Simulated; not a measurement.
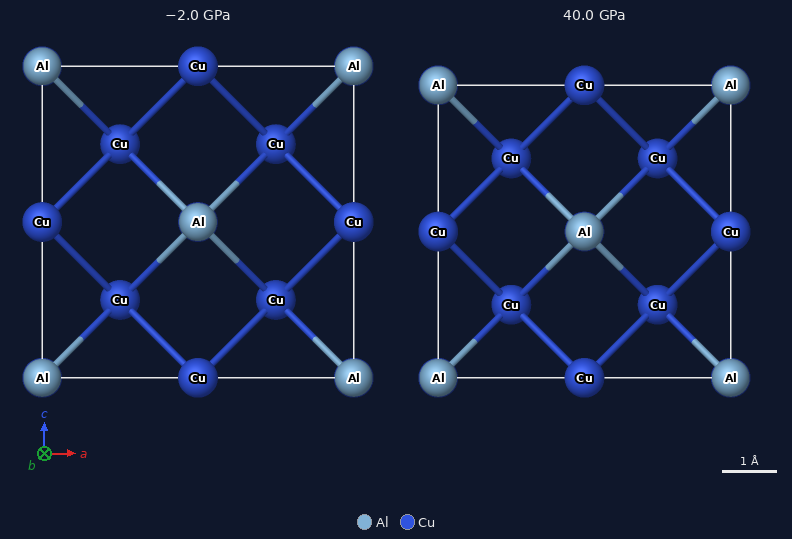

Solid AlCu3 (set up in Fm-3m), relaxed (cell and atoms) at several target pressures. The picture shows the first and the last member. Style: ball-and-stick. Shown: the conventional cell (4 times the calculation's cell), along the b axis. Lengths and directions refer to the drawn axes.

Computed with an electronic-structure code: DFT r2SCAN, scalar-relativistic, plane waves, PAW. Set-up: plane-wave cutoff 500 eV; k-point mesh 12 × 12 × 12 at −2.0 to 20.0, 14 × 14 × 14 at 40.0 GPa; occupations gaussian; smearing width 0.1 eV; no spin polarisation; cell and atoms relaxed; force threshold 0.008 eV/Å.

| pressure (GPa) | volume (Å³/atom) | a (Å) |
| --- | --- | --- |
| −2.0 | 12.244 | 5.808 |
| 0.0 | 12.077 | 5.781 |
| 2.0 | 11.923 | 5.757 |
| 5.0 | 11.708 | 5.722 |
| 10.0 | ? | ? |
| 20.0 | 10.886 | 5.585 |
| 40.0 | 10.131 | 5.452 |

### Estimate the missing row from the others, and compare with the calculation.

Murnaghan's form V = V₀(1 + B′P/B₀)^(−1/B′), with V₀ = 12.077 Å³ from the row at zero pressure, fits the other rows with B₀ = 152 GPa and B′ = 4.34 (largest miss 0.003 Å³). At 10.0 GPa it gives 12.077 × (1 + 4.34 × 10.0/152)^(−1/4.34) = 11.398 Å³ per atom. The calculation gives 11.399 Å³/atom (a = 5.671 Å). The estimate is 0.001 Å³/atom too low. From the first member to the last: Al–Cu 2.515 → 2.361 Å, Cu–Cu 2.515 → 2.361 Å.

The whole series:

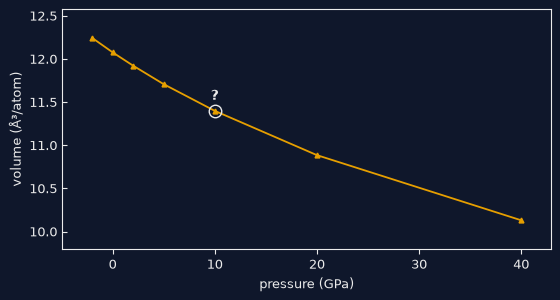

Whether another phase lies lower wasn't checked.

Timing: 7 of the runs behind this (inputs of 4 atoms) needed 40 to 68 s of wall time each (median 58 s), on one thread of Arm Neoverse V2 or Intel Xeon Platinum 8259CL (Skylake/Cascade Lake). For example: r2SCAN cell relaxation, 66 s. Launch command: `dft run input.yaml --threads 1 --pin off --max-ram 2560MiB --backend cpu --events-out ev --progress --plain --runs-dir out`. The hosts were shared with other jobs. The program was a development build.
